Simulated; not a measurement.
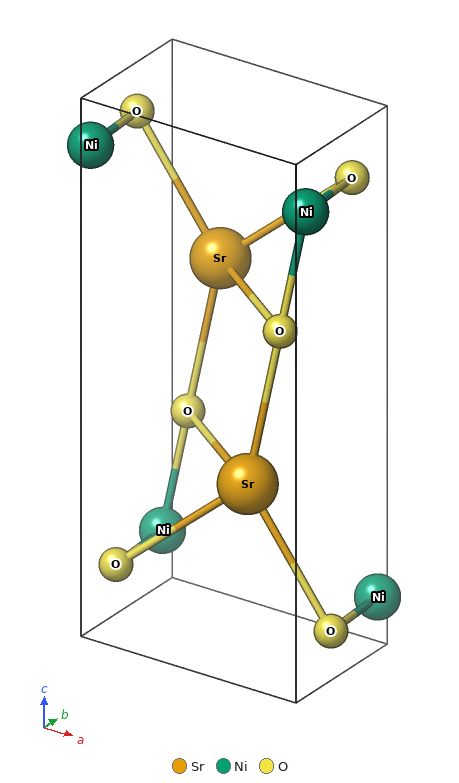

The crystal in a ball-and-stick representation, seen slightly off an axis. Thin lines show the cell (the run's own, in a reduced setting), with boundary atoms drawn in all their periodic places.

```cif
data_structure
_symmetry_space_group_name_H-M 'P 1'
_symmetry_Int_Tables_number 1
_cell_length_a 3.5470
_cell_length_b 4.0312
_cell_length_c 8.3911
_cell_angle_alpha 90.000
_cell_angle_beta 102.202
_cell_angle_gamma 90.000
_cell_volume 117.27
loop_
_atom_site_label
_atom_site_type_symbol
_atom_site_fract_x
_atom_site_fract_y
_atom_site_fract_z
_atom_site_occupancy
Sr1 Sr 0.66927 0.25000 0.33855 1
Sr2 Sr 0.33073 0.75000 0.66145 1
Ni1 Ni 0.93875 0.25000 0.87750 1
Ni2 Ni 0.06125 0.75000 0.12250 1
O1 O 0.05663 0.25000 0.11325 1
O2 O 0.94337 0.75000 0.88675 1
O3 O 0.82048 0.25000 0.64095 1
O4 O 0.17952 0.75000 0.35905 1
```

Calculation details: DFT, PAW plane waves, r2SCAN+U; a 500 eV plane-wave basis, k-points about 0.36 Å⁻¹ apart, Fermi-Dirac smearing of 0.1 eV, U_eff = 5.45 eV on Ni d, collinear spins.

**Describe the magnetic solution.**

In the lowest state found: ferromagnetic (within this cell). Site moments: 2 Ni +1.7 μB. The net spin moment of the whole cell is 4.0 μB, including what lies between the atoms and on sites without an arrow.

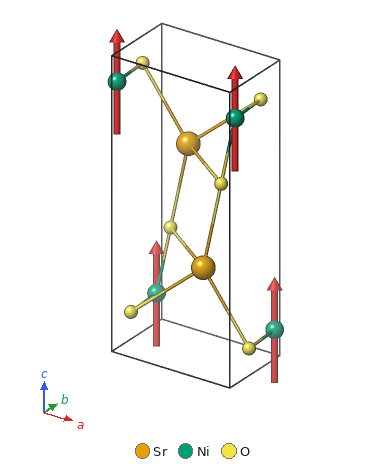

Arrows are the site magnetic moments above 0.25 μB (those induced on non-metal atoms are left out); longer means larger, and red and blue are up and down (without spin-orbit coupling the axis itself is arbitrary).

Its origin is a structure as deposited in the Crystallography Open Database, scaled to 98.4 % of the listed volume. A relaxation with DFT, PAW plane waves, r2SCAN+U gave the geometry drawn.

Cost: the run behind this (8 atoms in its input) took 5.3 min (wall time) on 2 threads of Arm Neoverse V1, with a peak memory of 1.3 GiB. The command was `dft run input.yaml --threads 2 --pin off --max-ram 4096MiB --backend cpu --events-out ev --progress --plain --runs-dir out`. The host was shared with other jobs. The program was a development build.
